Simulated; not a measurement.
**A series of single points on Ti₃Al**

System: Ti₃Al (Pm, 4 atoms in the cell).
Method: DFT PBE, scalar-relativistic, plane waves, PAW, PAW set soft_1, no spin polarisation.

The 7 runs differ only in the geometry, by a shift of atoms along one path in a fixed cell. The shift s is measured from run 4: Ti1 moves along the Cartesian direction (0.00, −1.00, 0.00), and Ti2, Ti3 and Al4 with it in fixed proportion. The structure derives from a Materials Project entry.

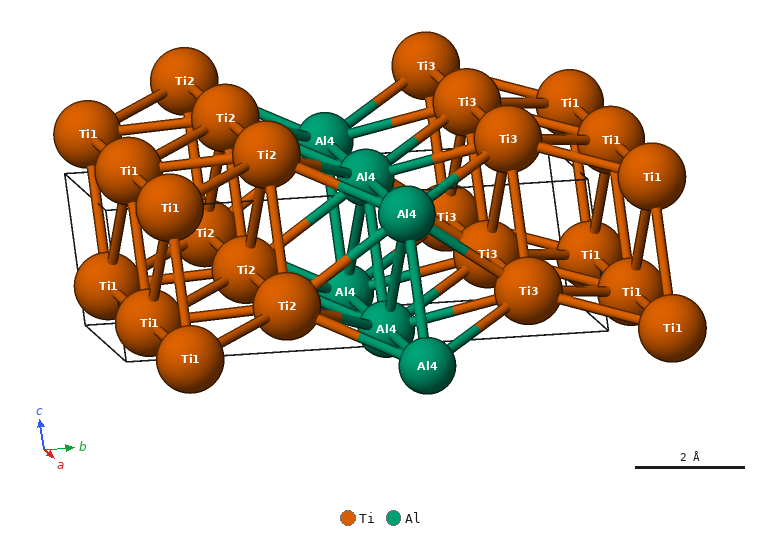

Figure 1. The structure of run 4 (ball-and-stick view of the cell of the calculation, set on other vectors, repeated 3 × 1 × 2, seen slightly off an axis; atoms are numbered from 1 in the order of the input). An atom can appear more than once, as a periodic image.

## Input of run 4
```yaml
crystal:
  lattice:
    - [2.9297375378, 0.0, 0.0]
    - [-1.4648687689, 2.5372271341, 0.0]
    - [0.0, 0.0, 9.2315308735]
  atoms:
    - { symbol: Ti, position: [0.5512979704, 0.3333333333, 0.0] }
    - { symbol: Ti, position: [0.3697595943, 0.6666666667, 0.75045757] }
    - { symbol: Ti, position: [0.3697595943, 0.6666666667, 0.24954243] }
    - { symbol: Al, position: [0.7420931187, 0.3333333333, 0.5] }
basis:
  ecutwfc: 520.0
kpoints:
  mp_grid: { grid: [15, 15, 6] }
hamiltonian:
  xc: pbe
  pseudopotentials: { kind: paw, paw: { folder: soft_1 } }
scf:
  occupations: { method: gaussian, width: 0.15 }
output:
  forces: true
  stress: true
  eigenvalues: true
```

Command:
```bash
dft run input.yaml --threads 2 --pin off --max-ram 4096MiB --backend cpu --events-out ev --progress --plain --runs-dir out
```

Lattice vectors (Å) and fractional positions of run 4:
```
   2.929738    0.000000    0.000000
  -1.464869    2.537227    0.000000
   0.000000    0.000000    9.231531
Ti  0.551298  0.333333  0.000000
Ti  0.369760  0.666667  0.750458
Ti  0.369760  0.666667  0.249542
Al  0.742093  0.333333  0.500000
```

Run 2 differs from it as follows:
```diff
-    - { symbol: Ti, position: [0.5512979704, 0.3333333333, 0.0] }
-    - { symbol: Ti, position: [0.3697595943, 0.6666666667, 0.75045757] }
-    - { symbol: Ti, position: [0.3697595943, 0.6666666667, 0.24954243] }
-    - { symbol: Al, position: [0.7420931187, 0.3333333333, 0.5] }
+    - { symbol: Ti, position: [0.5956968335, 0.4221310594, 0.0] }
+    - { symbol: Ti, position: [0.3557411939, 0.638629866, 0.75045757] }
+    - { symbol: Ti, position: [0.3557411939, 0.638629866, 0.24954243] }
+    - { symbol: Al, position: [0.7130657584, 0.2752786127, 0.5] }
```

## Results, with one run withheld

```tsv
run	shift s of Ti1 (Å)	free energy per atom, from the lowest run given (meV)	pressure (GPa)	force along the path (eV/Å)
1	−0.3380	46.37	−0.66	0.703
2	−0.2253	?	?	?
3	−0.1127	10.36	−0.40	0.476
4	0.0000	0.83	−0.26	0.189
5	0.1127	0.00	−0.18	−0.130
6	0.2253	7.82	−0.19	−0.417
7	0.3380	22.95	−0.34	−0.651
```

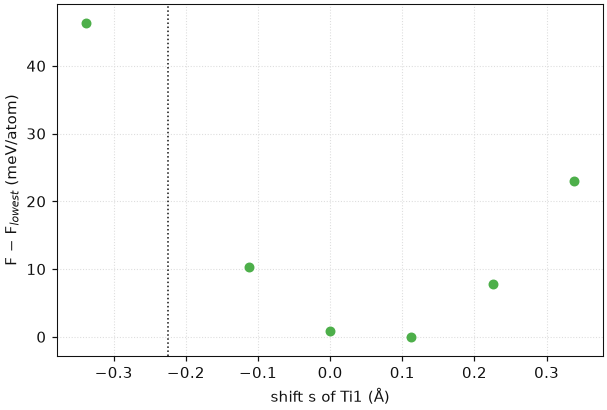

Figure 2. Free energy per atom of the runs given; the dotted line marks run 2.

Estimate the energy of run 2 from the others.

A cubic polynomial in the coordinate, fitted to the 6 runs given, misses them by at most 0.56 meV per atom. With x = s − 0.0376, it reads F = 0.11234 − 21.552 x + 302.17 x² + 83.015 x³ (meV per atom). At run 2 it gives 25.15 meV per atom, and the run itself gives 26.72. The slope of the fit gives a force −dF/ds of 0.653 eV/Å along the path (summed over the atoms that move), and the printed forces give 0.665 eV/Å. The fit has its minimum at s = 0.0728 Å. The fit misses that run by 1.57 meV per atom.

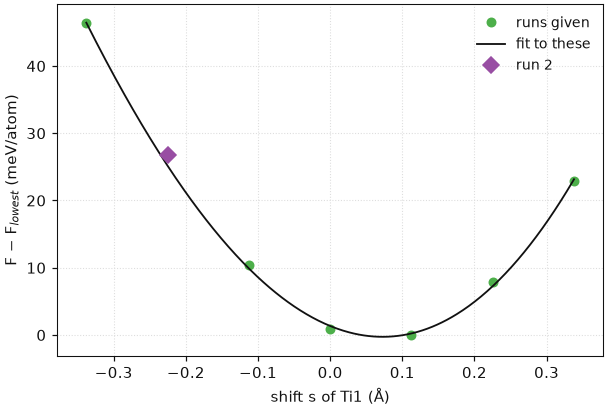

Figure 3. The fit and the withheld run.

## Output, shortened to warnings, some set-up lines, iterations and results (run 2)
```
Basis set: ecut = 520 eV, 1907 PW (Γ), exchange–correlation on 48×48×144 points (8 copies of the dense FFT grid, shifted against one another)
Symmetry: 2 space group operations
k-points: 452 of 1350 (time reversal used)
Initial density: superposition of atomic densities (chi_scale 0.1, normalization cell, long waves kept (reshape's long-wave potential 0.04 eV rms))
[...]
SCF iter   1: F=—  HF=-8037.667462 eV  |F-HF|=—  |Δ(HF+E_count)|=         —  Δρ=5.08e-2  dr2=6.77e0  ethr=3.10e-3  ⟨swp⟩=4.7  Hψ=39924  notcnv=0
SCF iter   2: F=—  HF=-8037.089547 eV  |F-HF|=—  |Δ(HF+E_count)|=   5.78e-1  Δρ=2.45e-2  dr2=2.19e0  ethr=3.10e-3  ⟨swp⟩=2.0  Hψ=18737  notcnv=0  defer=13
SCF iter   3: F=—  HF=-8036.818928 eV  |F-HF|=—  |Δ(HF+E_count)|=   2.71e-1  Δρ=5.70e-3  dr2=1.20e-1  ethr=3.10e-3  ⟨swp⟩=2.0  Hψ=15434  notcnv=0  defer=13
SCF iter   4: F=—  HF=-8036.799113 eV  |F-HF|=—  |Δ(HF+E_count)|=   1.98e-2  Δρ=1.35e-3  dr2=4.05e-3  ethr=3.08e-4  ⟨swp⟩=1.4  Hψ=15042  notcnv=0  defer=9
SCF iter   5: F=—  HF=-8036.798937 eV  |F-HF|=—  |Δ(HF+E_count)|=   1.75e-4  Δρ=4.23e-4  dr2=3.10e-4  ethr=1.04e-5  ⟨swp⟩=2.0  Hψ=14133  notcnv=0  defer=9
SCF iter   6: F=—  HF=-8036.798906 eV  |F-HF|=—  |Δ(HF+E_count)|=   3.15e-5  Δρ=1.06e-4  dr2=2.12e-5  ethr=7.96e-7  ⟨swp⟩=1.5  Hψ=11459  notcnv=0  defer=9
SCF iter   7: F=—  HF=-8036.798888 eV  |F-HF|=—  |Δ(HF+E_count)|=   1.84e-5  Δρ=2.73e-5  dr2=6.95e-7  ethr=5.45e-8  ⟨swp⟩=2.1  Hψ=13252  notcnv=0  defer=9
SCF iter   8: F=-8036.798887 eV  HF=-8036.798887 eV  |F-HF|=3.17e-8  |Δ(HF+E_count)|=   1.09e-7  Δρ=5.29e-6  dr2=4.01e-8  ethr=2.56e-10  ⟨swp⟩=5.6  Hψ=44926  notcnv=0
SCF 1 converged in 8 iterations: F = -8036.798887 eV  dr2 = 4.01e-8
SCF converged after 8 iterations
Free energy (F): -8036.798887 eV
Harris-Foulkes:  -8036.798887 eV  (|F-HF|=3.17e-8)
Internal energy: -8036.746215 eV  (E = F + TS)
E sigma→0 (E₀):  -8036.772551 eV
Entropy (-TS):   -0.052672 eV (-13.168 meV/atom)
Fermi energy:    11.656442 eV
--- Per-component energies (eV) ---
  E_band       = -504.038077
  E_kinetic    = 865.526976
  E_local      = -3714.980020  (includes V_loc(G=0)·N_el)
  E_nonlocal   = 192.337439
  E_hartree    = 1571.922810
  E_xc         = -386.004808
  E_vxc        = -465.323272  (∫ρ·V_xc dr)
  E_paw        = -3596.218034  (= ΣΔE_a)
  E_vpaw       = -525.440338  (= ΣTr[D̂ρ^β])
  E_aug_tail   = -0.000087  (compensation charges beyond the density's cutoff)
  E_ewald      = -2969.330492
  E_smearing   = -0.052672  (= −TS)
  E_closure    = 0.000000  (closes the sum)
  Σ components = -8036.798887   (vs F -8036.798887, Δ=0.00e0)
--- Forces (eV/Å), atoms counted from 1 ---
  atom   1  Ti     0.81390052    -0.47619170     0.00000000
  atom   2  Ti    -0.33397775     0.18184803    -0.09476052
  atom   3  Ti    -0.33397775     0.18184803     0.09476052
  atom   4  Al    -0.14594617     0.11249595     0.00000000
  max |Σ_I F_I| component: 1.15e-6 eV/Å
--- Stress (GPa, compression-positive) ---
       -0.070369      -1.671430       0.000000
       -1.671430      -2.068122       0.000000
        0.000000       0.000000       0.526516
  P = ⅓ Tr σ = -0.5373 GPa (-5.373 kbar)
```

Cost: 7 timed runs behind this (PBE single point; inputs of 4 atoms) needed 71 to 73 s of wall time each (median 73 s), on 2 threads of Arm Neoverse N1. The hosts were shared with other jobs. The program was a development build.
